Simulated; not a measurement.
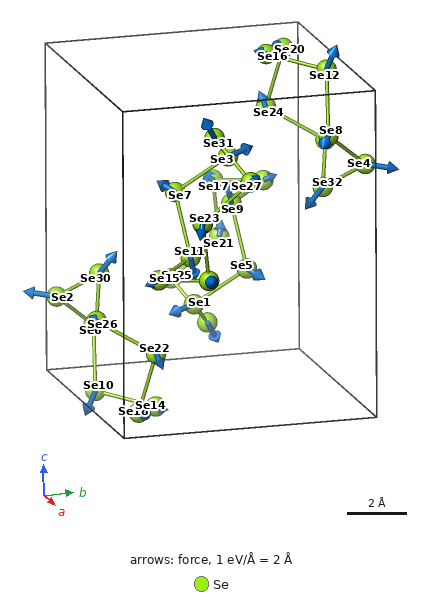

Starting geometry of crystalline Se (set up in P2_1/c) with the computed forces as blue arrows. The picture is a ball-and-stick view of the reduced cell, seen slightly off an axis. Lengths and directions refer to the drawn axes.

The calculation used DFT PBE+D3(BJ), scalar-relativistic, plane waves, PAW. Settings: plane-wave cutoff 420 eV; k-point mesh 4 × 4 × 2; occupations gaussian; smearing width 0.02 eV; no spin polarisation; cell and atoms relaxed; force threshold 0.02 eV/Å; at most 70 steps.

What follows when this structure is relaxed?

It isn't relaxed: the largest force vector, on Se atoms, is 0.60 eV/Å. The final displacements follow the starting forces only in part (cosine between the two patterns 0.70). Over 5 accepted moves (7 points after the start) the energy falls by 12.3 meV per atom. Largest force component: 0.53 eV/Å at the start, 0.0092 eV/Å at the end. Pressure: 0.96 GPa at the start and 0.00 GPa at the end. The line search rejected the trial step at point 2 of the run, counted from 0. The SCF was repeated once at an unchanged geometry on a basis and grid sized afresh for the cell, which shifted the energy by 0.1 meV per atom at most. The largest moves relative to the cell, 0.14 Å, are those of Se atoms. The volume changes by −5.1 %, with a 9.050 → 8.940 Å (−1.2 %), b 9.070 → 8.802 Å (−3.0 %), c 11.610 → 11.499 Å (−1.0 %), β 90.8° → 90.9°. Some distances before and after: Se–Se 2.312 → 2.363 Å, Se–Se 2.345 → 2.382 Å, Se–Se 2.360 → 2.389 Å, Se–Se 2.371 → 2.351 Å. Among the angles between lasting bonds that change: Se–Se–Se 106.3° → 110.0°, Se–Se–Se 104.0° → 101.4°, Se–Se–Se 103.7° → 105.8°. The space group stays P2_1/c (No. 14).

Run time: the PBE+D3(BJ) cell relaxation behind this (32 atoms in its input) took 9.9 min of wall time on 8 threads of Arm Neoverse V2, with a peak memory of 11 GiB. The command was `dft run input.yaml --threads 8 --pin off --max-ram 16384MiB --backend cpu --events-out ev --progress --plain --runs-dir out`. The host was shared with other jobs. The program was a development build.
